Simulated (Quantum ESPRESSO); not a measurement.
Projected density-of-states run, with input and output: FeSi2 (part 1 of 3)

FeSi2 (3 atoms in the cell), computed with Kohn-Sham DFT of a periodic cell, PBEsol, DFT+U, GBRV 1.5 PBEsol, spin-polarised (Quantum ESPRESSO 7.5).

The structure derives from an entry of the Crystallography Open Database.

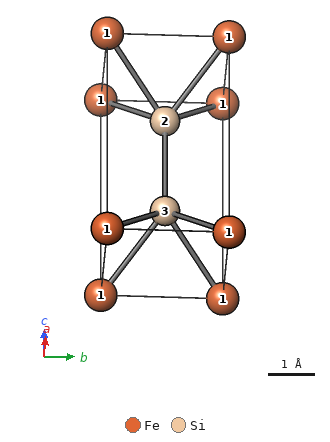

*The structure as given in the input (ball-and-stick view of the cell of the calculation, seen at an oblique angle; atoms are numbered from 1 in the order of the input).*

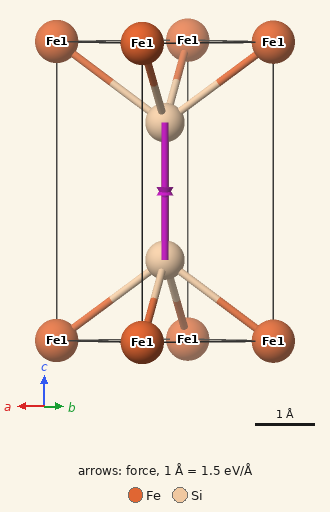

*Forces on the atoms as pink arrows (ball-and-stick view of the cell of the calculation, seen at an oblique angle; atoms are numbered from 1 in the order of the input).*

The largest act on Si2, Si3 (2.03 eV/Å). The geometry is not a stationary point of this energy.

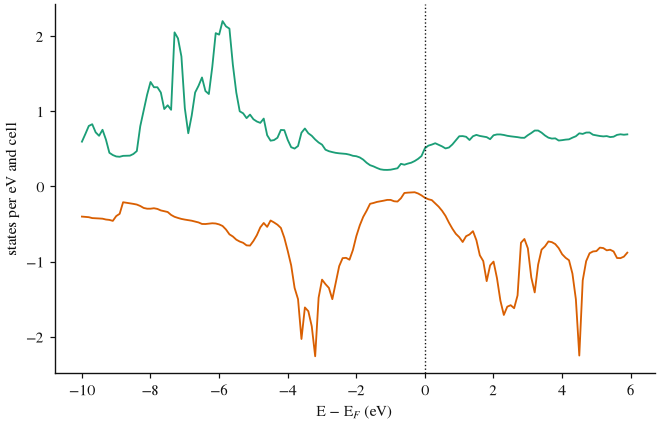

*Density of states from the levels on the mesh of the run, whose fine structure reflects that mesh, with energies from the Fermi level of the run (spin down drawn downwards).*

At the top of the window the curve may fall because the computed bands end.

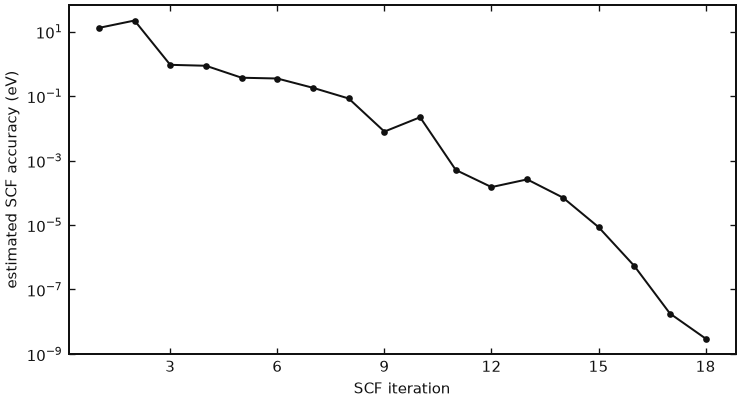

*Convergence of the self-consistent field: estimated SCF accuracy against the iteration.*

The field takes 18 iterations in all.

These pictures come from the run below.

### Input file
```
&CONTROL
  calculation = 'scf'
  prefix = 'pwscf'
  outdir = './tmp'
  pseudo_dir = './pseudo'
  tprnfor = .true.
  tstress = .true.
  disk_io = 'low'
/
&SYSTEM
  ibrav = 0
  celldm(1) = 8
  nat = 3
  ntyp = 2
  ecutwfc = 56
  ecutrho = 448
  nbnd = 22
  occupations = 'smearing'
  smearing = 'fd'
  degauss = 0.00367493
  nspin = 2
  starting_magnetization(1) = 0.1875
  starting_magnetization(2) = 0
/
&ELECTRONS
  conv_thr = 6d-10
  electron_maxstep = 120
  mixing_beta = 0.3
/
ATOMIC_SPECIES
Fe    55.8450 fe_pbesol_v1.5.uspp.F.UPF
Si    28.0850 si_pbesol_v1.uspp.F.UPF
CELL_PARAMETERS alat
  0.6340031148119   0.0000000000000   0.0000000000000
  0.0000000000000   0.6340031148119   0.0000000000000
  0.0000000000000   0.0000000000000   1.2113144458851
ATOMIC_POSITIONS crystal
Fe     0.0000000000    0.0000000000    0.0000000000
Si     0.5000000000    0.5000000000    0.7300000000
Si     0.5000000000    0.5000000000    0.2700000000
K_POINTS automatic
8 8 4 0 0 0
HUBBARD {ortho-atomic}
U Fe-3d 8.0
```

### File nscf.in
```
&CONTROL
  calculation = 'nscf'
  prefix = 'pwscf'
  outdir = './tmp'
  pseudo_dir = './pseudo'
  disk_io = 'low'
/
&SYSTEM
  ibrav = 0
  celldm(1) = 8
  nat = 3
  ntyp = 2
  ecutwfc = 56
  ecutrho = 448
  nbnd = 22
  occupations = 'tetrahedra_opt'
  nspin = 2
  starting_magnetization(1) = 0.1875
  starting_magnetization(2) = 0
/
&ELECTRONS
  conv_thr = 1d-08
  electron_maxstep = 120
  mixing_beta = 0.3
  startingwfc = 'random'
/
ATOMIC_SPECIES
Fe    55.8450 fe_pbesol_v1.5.uspp.F.UPF
Si    28.0850 si_pbesol_v1.uspp.F.UPF
CELL_PARAMETERS alat
  0.6340031148119   0.0000000000000   0.0000000000000
  0.0000000000000   0.6340031148119   0.0000000000000
  0.0000000000000   0.0000000000000   1.2113144458851
ATOMIC_POSITIONS crystal
Fe     0.0000000000    0.0000000000    0.0000000000
Si     0.5000000000    0.5000000000    0.7300000000
Si     0.5000000000    0.5000000000    0.2700000000
K_POINTS automatic
12 12 6 0 0 0
HUBBARD {ortho-atomic}
U Fe-3d 8.0
```

### File projwfc.in
```
&PROJWFC
  prefix = 'pwscf'
  outdir = './tmp'
  filpdos = 'p'
  Emin = 0
  Emax = 25
  DeltaE = 0.05
/
```

Command:
```bash
OMP_NUM_THREADS=1 mpirun -n 2 pw.x -nk 2 -in pw.in > pw.out
OMP_NUM_THREADS=1 mpirun -n 2 pw.x -nk 2 -in nscf.in > nscf.out
OMP_NUM_THREADS=1 mpirun -n 1 projwfc.x -in projwfc.in > projwfc.out
```

### What the program printed
```
This program is part of the open-source Quantum ESPRESSO suite
     for quantum simulation of materials; please cite
         "P. Giannozzi et al., J. Phys.:Condens. Matter 21 395502 (2009);
         "P. Giannozzi et al., J. Phys.:Condens. Matter 29 465901 (2017);
         "P. Giannozzi et al., J. Chem. Phys. 152 154105 (2020);
          URL
     in publications or presentations arising from this work. More details at

     Message from routine setup:
     using ibrav=0 with symmetry is DISCOURAGED, use correct ibrav instead

     K-points division:     npool     =       2
     Subspace diagonalization in iterative solution of the eigenvalue problem:
     a serial algorithm will be used

     G-vector sticks info
     --------------------
     sticks:   dense  smooth     PW     G-vecs:    dense   smooth      PW
     Sum         917     457    145                39909    14039    2513

     Using Slab Decomposition

     bravais-lattice index     =            0
     lattice parameter (alat)  =       8.0000  a.u.
     unit-cell volume          =     249.2927 (a.u.)^3
     number of atoms/cell      =            3
     number of atomic types    =            2
     number of electrons       =        24.00
     number of Kohn-Sham states=           22
     kinetic-energy cutoff     =      56.0000  Ry
     charge density cutoff     =     448.0000  Ry
     scf convergence threshold =      6.0E-10
     mixing beta               =       0.3000
     number of iterations used =            8  plain     mixing
     Exchange-correlation= SLA  PW   PSX  PSC
                           (   1   4  10   8   0   0   0)
     Hubbard projectors: ortho-atomic
     Hubbard parameters of DFT+U (Dudarev formulation) in eV:
     U(Fe-3d) =  8.0000

     Internal variables: lda_plus_u =T, lda_plus_u_kind = 0

     Internal variables: orbital_resolved =F, hub_pot_fix =F, apply_U = F

     celldm(1)=   8.000000  celldm(2)=   0.000000  celldm(3)=   0.000000
     celldm(4)=   0.000000  celldm(5)=   0.000000  celldm(6)=   0.000000

     crystal axes: (cart. coord. in units of alat)
               a(1) = (   0.634003   0.000000   0.000000 )
               a(2) = (   0.000000   0.634003   0.000000 )
               a(3) = (   0.000000   0.000000   1.211314 )

     reciprocal axes: (cart. coord. in units 2 pi/alat)
               b(1) = (  1.577279  0.000000  0.000000 )
               b(2) = (  0.000000  1.577279  0.000000 )
               b(3) = (  0.000000  0.000000  0.825549 )

     PseudoPot. # 1 for Fe read from file:
     fe_pbesol_v1.5.uspp.F.UPF
     Pseudo is Ultrasoft + core correction, Zval = 16.0
     Generated by new atomic code, or converted to UPF format
     Using radial grid of  861 points,  6 beta functions with:
                l(1) =   0
                l(2) =   0
                l(3) =   1
                l(4) =   1
                l(5) =   2
                l(6) =   2
     Q(r) pseudized with  8 coefficients,  rinner =    1.000   1.000   1.000
                                                       1.000   1.000

     PseudoPot. # 2 for Si read from file:
     si_pbesol_v1.uspp.F.UPF
     Pseudo is Ultrasoft + core correction, Zval =  4.0
     Generated by new atomic code, or converted to UPF format
     Using radial grid of  899 points,  6 beta functions with:
                l(1) =   0
                l(2) =   0
                l(3) =   1
                l(4) =   1
                l(5) =   2
                l(6) =   2
     Q(r) pseudized with  8 coefficients,  rinner =    0.900   0.900   0.900
                                                       0.900   0.900

     atomic species   valence    mass     pseudopotential
     Fe               16.00    55.84500     Fe( 1.00)
     Si                4.00    28.08500     Si( 1.00)

     Starting magnetic structure
     atomic species   magnetization
     Fe              0.188
     Si              0.000

     16 Sym. Ops., with inversion, found

   Cartesian axes

     site n.     atom                  positions (alat units)
         1        Fe     tau(   1) = (   0.0000000   0.0000000   0.0000000  )
         2        Si     tau(   2) = (   0.3170016   0.3170016   0.8842595  )
         3        Si     tau(   3) = (   0.3170016   0.3170016   0.3270549  )

     number of k points=    45  Fermi-Dirac smearing, width (Ry)=  0.0037
                       cart. coord. in units 2pi/alat
        k(    1) = (   0.0000000   0.0000000   0.0000000), wk =   0.0039062
        k(    2) = (   0.0000000   0.0000000   0.2063874), wk =   0.0078125
        k(    3) = (   0.0000000   0.0000000  -0.4127747), wk =   0.0039062
        k(    4) = (   0.0000000   0.1971599   0.0000000), wk =   0.0156250
        k(    5) = (   0.0000000   0.1971599   0.2063874), wk =   0.0312500
        k(    6) = (   0.0000000   0.1971599  -0.4127747), wk =   0.0156250
        k(    7) = (   0.0000000   0.3943198   0.0000000), wk =   0.0156250
        k(    8) = (   0.0000000   0.3943198   0.2063874), wk =   0.0312500
        k(    9) = (   0.0000000   0.3943198  -0.4127747), wk =   0.0156250
        k(   10) = (   0.0000000   0.5914797   0.0000000), wk =   0.0156250
        k(   11) = (   0.0000000   0.5914797   0.2063874), wk =   0.0312500
        k(   12) = (   0.0000000   0.5914797  -0.4127747), wk =   0.0156250
        k(   13) = (   0.0000000  -0.7886397   0.0000000), wk =   0.0078125
        k(   14) = (   0.0000000  -0.7886397   0.2063874), wk =   0.0156250
        k(   15) = (   0.0000000  -0.7886397  -0.4127747), wk =   0.0078125
        k(   16) = (   0.1971599   0.1971599   0.0000000), wk =   0.0156250
        k(   17) = (   0.1971599   0.1971599   0.2063874), wk =   0.0312500
        k(   18) = (   0.1971599   0.1971599  -0.4127747), wk =   0.0156250
        k(   19) = (   0.1971599   0.3943198   0.0000000), wk =   0.0312500
        k(   20) = (   0.1971599   0.3943198   0.2063874), wk =   0.0625000
        k(   21) = (   0.1971599   0.3943198  -0.4127747), wk =   0.0312500
        k(   22) = (   0.1971599   0.5914797   0.0000000), wk =   0.0312500
        k(   23) = (   0.1971599   0.5914797   0.2063874), wk =   0.0625000
        k(   24) = (   0.1971599   0.5914797  -0.4127747), wk =   0.0312500
        k(   25) = (   0.1971599  -0.7886397   0.0000000), wk =   0.0156250
        k(   26) = (   0.1971599  -0.7886397   0.2063874), wk =   0.0312500
        k(   27) = (   0.1971599  -0.7886397  -0.4127747), wk =   0.0156250
        k(   28) = (   0.3943198   0.3943198   0.0000000), wk =   0.0156250
        k(   29) = (   0.3943198   0.3943198   0.2063874), wk =   0.0312500
        k(   30) = (   0.3943198   0.3943198  -0.4127747), wk =   0.0156250
        k(   31) = (   0.3943198   0.5914797   0.0000000), wk =   0.0312500
        k(   32) = (   0.3943198   0.5914797   0.2063874), wk =   0.0625000
        k(   33) = (   0.3943198   0.5914797  -0.4127747), wk =   0.0312500
        k(   34) = (   0.3943198  -0.7886397   0.0000000), wk =   0.0156250
        k(   35) = (   0.3943198  -0.7886397   0.2063874), wk =   0.0312500
        k(   36) = (   0.3943198  -0.7886397  -0.4127747), wk =   0.0156250
        k(   37) = (   0.5914797   0.5914797   0.0000000), wk =   0.0156250
        k(   38) = (   0.5914797   0.5914797   0.2063874), wk =   0.0312500
        k(   39) = (   0.5914797   0.5914797  -0.4127747), wk =   0.0156250
        k(   40) = (   0.5914797  -0.7886397   0.0000000), wk =   0.0156250
        k(   41) = (   0.5914797  -0.7886397   0.2063874), wk =   0.0312500
        k(   42) = (   0.5914797  -0.7886397  -0.4127747), wk =   0.0156250
        k(   43) = (  -0.7886397  -0.7886397   0.0000000), wk =   0.0039062
        k(   44) = (  -0.7886397  -0.7886397   0.2063874), wk =   0.0078125
        k(   45) = (  -0.7886397  -0.7886397  -0.4127747), wk =   0.0039062

     Dense  grid:    39909 G-vectors     FFT dimensions: (  36,  36,  72)

     Smooth grid:    14039 G-vectors     FFT dimensions: (  25,  25,  48)

     Check: negative core charge=   -0.000013
     Generating pointlists ...
     new r_m :   0.2289 (alat units)  1.8313 (a.u.) for type    1
     new r_m :   0.2289 (alat units)  1.8313 (a.u.) for type    2

     Initial potential from superposition of free atoms

     starting charge      22.9987, renormalised to      24.0000

     STARTING HUBBARD OCCUPATIONS:

     =================== HUBBARD OCCUPATIONS ===================
     ------------------------ ATOM    1 ------------------------
     Tr[ns(  1)] (up, down, total) =   5.00000  0.00000  5.00000
     Atomic magnetic moment for atom   1 =   5.00000
     SPIN  1
     eigenvalues:
       1.000  1.000  1.000  1.000  1.000
     eigenvectors (columns):
       1.000  0.000  0.000  0.000  0.000
       0.000  1.000  0.000  0.000  0.000
       0.000  0.000  1.000  0.000  0.000
       0.000  0.000  0.000  1.000  0.000
       0.000  0.000  0.000  0.000  1.000
     occupation matrix ns (before diag.):
       1.000  0.000  0.000  0.000  0.000
       0.000  1.000  0.000  0.000  0.000
       0.000  0.000  1.000  0.000  0.000
       0.000  0.000  0.000  1.000  0.000
       0.000  0.000  0.000  0.000  1.000
     SPIN  2
     eigenvalues:
       0.000  0.000  0.000  0.000  0.000
     eigenvectors (columns):
       1.000  0.000  0.000  0.000  0.000
       0.000  1.000  0.000  0.000  0.000
       0.000  0.000  1.000  0.000  0.000
       0.000  0.000  0.000  1.000  0.000
       0.000  0.000  0.000  0.000  1.000
     occupation matrix ns (before diag.):
       0.000  0.000  0.000  0.000  0.000
       0.000  0.000  0.000  0.000  0.000
       0.000  0.000  0.000  0.000  0.000
       0.000  0.000  0.000  0.000  0.000
       0.000  0.000  0.000  0.000  0.000

     Number of occupied Hubbard levels =    5.0000

     Atomic wfc used for Hubbard projectors are orthogonalized

     Starting wfcs are   21 randomized atomic wfcs +    1 random wfcs

     Self-consistent Calculation

     iteration #  1     ecut=    56.00 Ry     beta= 0.30
     Davidson diagonalization with overlap
     ethr =  1.00E-02,  avg # of iterations =  5.4

     =================== HUBBARD OCCUPATIONS ===================
     ------------------------ ATOM    1 ------------------------
     Tr[ns(  1)] (up, down, total) =   4.62367  0.85024  5.47391
     Atomic magnetic moment for atom   1 =   3.77342
     SPIN  1
     eigenvalues:
       0.900  0.917  0.917  0.940  0.950
     eigenvectors (columns):
      -0.000  0.000 -0.000  1.000 -0.000
      -0.000  0.570 -0.822 -0.000 -0.000
      -0.000  0.822  0.570 -0.000 -0.000
       0.000 -0.000  0.000 -0.000 -1.000
       1.000  0.000  0.000  0.000  0.000
     occupation matrix ns (before diag.):
       0.940 -0.000 -0.000  0.000  0.000
      -0.000  0.917 -0.000  0.000  0.000
      -0.000 -0.000  0.917  0.000  0.000
       0.000  0.000  0.000  0.950 -0.000
       0.000  0.000  0.000 -0.000  0.900
     SPIN  2
     eigenvalues:
       0.159  0.159  0.165  0.177  0.191
     eigenvectors (columns):
      -0.000  0.000 -1.000 -0.000  0.000
      -0.562  0.827  0.000 -0.000  0.000
      -0.827 -0.562  0.000 -0.000  0.000
       0.000 -0.000  0.000 -0.000  1.000
       0.000  0.000  0.000 -1.000 -0.000
     occupation matrix ns (before diag.):
       0.165 -0.000 -0.000  0.000  0.000
      -0.000  0.159 -0.000  0.000  0.000
      -0.000 -0.000  0.159  0.000  0.000
       0.000  0.000  0.000  0.191 -0.000
       0.000  0.000  0.000 -0.000  0.177

     Number of occupied Hubbard levels =    5.4739

     total energy              =    -268.51159519 Ry
     estimated scf accuracy    <       0.98685238 Ry

     total magnetization       =     3.27 Bohr mag/cell
     absolute magnetization    =     4.01 Bohr mag/cell

     iteration #  2     ecut=    56.00 Ry     beta= 0.30
     Davidson diagonalization with overlap
     ethr =  4.11E-03,  avg # of iterations =  2.1

     total energy              =    -268.69775503 Ry
     estimated scf accuracy    <       1.61305367 Ry

     total magnetization       =     1.75 Bohr mag/cell
     absolute magnetization    =     2.61 Bohr mag/cell

     iteration #  3     ecut=    56.00 Ry     beta= 0.30
     Davidson diagonalization with overlap
     ethr =  4.11E-03,  avg # of iterations =  1.1

     total energy              =    -268.83867734 Ry
     estimated scf accuracy    <       0.06823352 Ry

     total magnetization       =     2.46 Bohr mag/cell
     absolute magnetization    =     3.30 Bohr mag/cell

     iteration #  4     ecut=    56.00 Ry     beta= 0.30
     Davidson diagonalization with overlap
     ethr =  2.84E-04,  avg # of iterations =  1.7

     total energy              =    -268.86915310 Ry
     estimated scf accuracy    <       0.06394117 Ry

     total magnetization       =     2.28 Bohr mag/cell
     absolute magnetization    =     3.17 Bohr mag/cell

     iteration #  5     ecut=    56.00 Ry     beta= 0.30
     Davidson diagonalization with overlap
     ethr =  2.66E-04,  avg # of iterations =  1.0

     total energy              =    -268.88808032 Ry
     estimated scf accuracy    <       0.02736075 Ry

     total magnetization       =     2.21 Bohr mag/cell
     absolute magnetization    =     3.07 Bohr mag/cell

     iteration #  6     ecut=    56.00 Ry     beta= 0.30
     Davidson diagonalization with overlap
     ethr =  1.14E-04,  avg # of iterations =  1.1

     total energy              =    -268.88180054 Ry
     estimated scf accuracy    <       0.02559430 Ry

     total magnetization       =     2.18 Bohr mag/cell
     absolute magnetization    =     3.01 Bohr mag/cell

     iteration #  7     ecut=    56.00 Ry     beta= 0.30
     Davidson diagonalization with overlap
     ethr =  1.07E-04,  avg # of iterations =  2.1

     total energy              =    -268.92317616 Ry
     estimated scf accuracy    <       0.01304475 Ry

     total magnetization       =     2.22 Bohr mag/cell
     absolute magnetization    =     2.77 Bohr mag/cell

     iteration #  8     ecut=    56.00 Ry     beta= 0.30
     Davidson diagonalization with overlap
     ethr =  5.44E-05,  avg # of iterations =  1.1

     total energy              =    -268.92437016 Ry
     estimated scf accuracy    <       0.00615804 Ry

     total magnetization       =     2.22 Bohr mag/cell
     absolute magnetization    =     2.75 Bohr mag/cell

     iteration #  9     ecut=    56.00 Ry     beta= 0.30
     Davidson diagonalization with overlap
     ethr =  2.57E-05,  avg # of iterations =  1.5
```

Time and hardware: the Quantum ESPRESSO run behind this (3 atoms in its input) took 2.1 min of wall time on 2 MPI ranks of Intel Xeon Platinum 8488C (Sapphire Rapids). The host was shared, so the time is rough.
